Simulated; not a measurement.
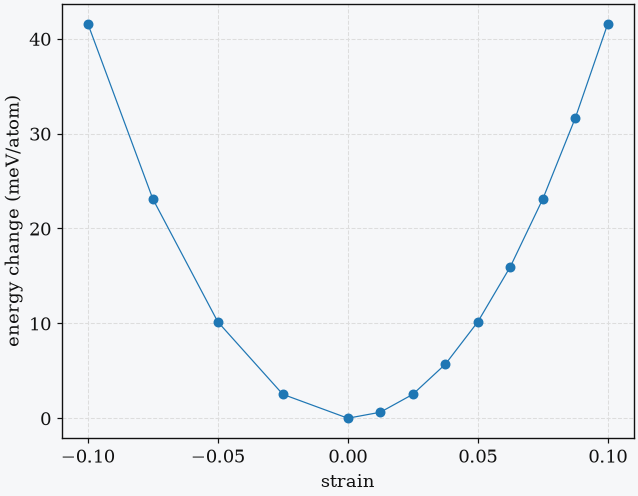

The figure shows the energy change against strain.

Calculation: homogeneous strain of a crystal along one Voigt pattern with engineering shear, fractional coordinates fixed, by plane-wave density functional theory with PAW datasets, free energies less that of the undisturbed cell, pressure positive in compression; scalar-relativistic. Level: r2SCAN, no spin polarisation.

Question: For which of these solids was it computed?
A. Cu, I4/mmm (No. 139), 11.5 Å³/atom, strain pattern [0, 0, 0, 0, 0, 1]
B. AlRu, Pm-3m (No. 221), 13.4 Å³/atom, strain pattern [0, 0, 0, 0, 1, 0]
C. C, Fmmm (No. 69), 9.3 Å³/atom, strain pattern [1, 0, 0, 0, 0, 0]

Answer: A, Cu: energy change from 0.00 meV/atom to 41.60 meV/atom. The others give: C, energy change from 0 meV/atom to 126 meV/atom; AlRu, energy change from 0.00 meV/atom to 19.64 meV/atom.

For AlRu, limits of the calculation: reference crystal is not relaxed.

For C, limits of the calculation: gap closes along the scan on a mesh chosen for the insulator.

For Cu, limits of the calculation: reference crystal is not relaxed.

Run times: 28 of the runs behind this (r2SCAN single point) took 6.9 to 52 s of wall time each (median 28 s), on one thread of Intel Xeon at 2.7 GHz. Launch command: `dft run input.yaml --threads 1 --pin off --max-ram 2560MiB --backend cpu --events-out ev --progress --plain --runs-dir out`. The hosts were shared, so the times are rough. The program was a development build.
